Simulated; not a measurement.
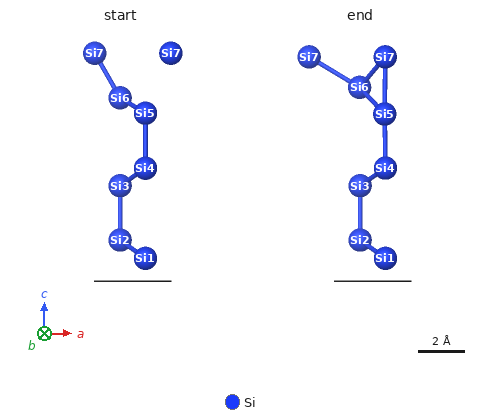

The structure of a slab of composition Si (cut from the P6_3/mmc phase) before (left) and after (right) a constrained relaxation, at one scale.

Style: ball-and-stick. Shown: the 1 × 2 repeat of the cell, outlined in the plane, without the vacuum, along the b axis.

Case: Si put at a bridge Si-Si site. The slab is the (0 0 1) face of Si with Si on it. 3 atoms are held fixed.

Method: DFT PBEsol, scalar-relativistic, plane waves, PAW. Set-up: plane-wave cutoff 420 eV; k-point mesh 9 × 9 × 1; occupations gaussian; smearing width 0.05 eV; collinear spin; dipole correction; atoms relaxed in a fixed cell; force threshold 0.03 eV/Å; at most 70 steps.

**Describe what moved and what it gained.**

The atom that moves furthest is Si7 (1.13 Å at 82° to the normal (−c side)). The cell stays as it was. Near-neighbour distances that change, for instance: Si6–Si7 3.507 → 2.581 Å, Si5–Si7 2.834 → 2.488 Å, Si6–Si7 (another image) 2.232 → 2.566 Å, Si5–Si6 2.308 → 2.505 Å. New near contacts form: Si6–Si7 (3.51 → 2.58 Å). Among the angles between lasting bonds that change: Si5–Si6–Si7 77.2° → 58.8°, Si6–Si5–Si6 111.9° → 100.3°, Si4–Si5–Si6 106.9° → 118.2°. Over 8 geometry steps the energy falls by 0.588 eV per cell of the calculation. The largest force component left free by the constraints goes from 0.89 to 0.016 eV/Å. The run took of the order of 6 core-minutes on a shared host.

Limits of the set-up: the periodic images lie only 3.8 Å apart, so the values are limited by the cell's size.
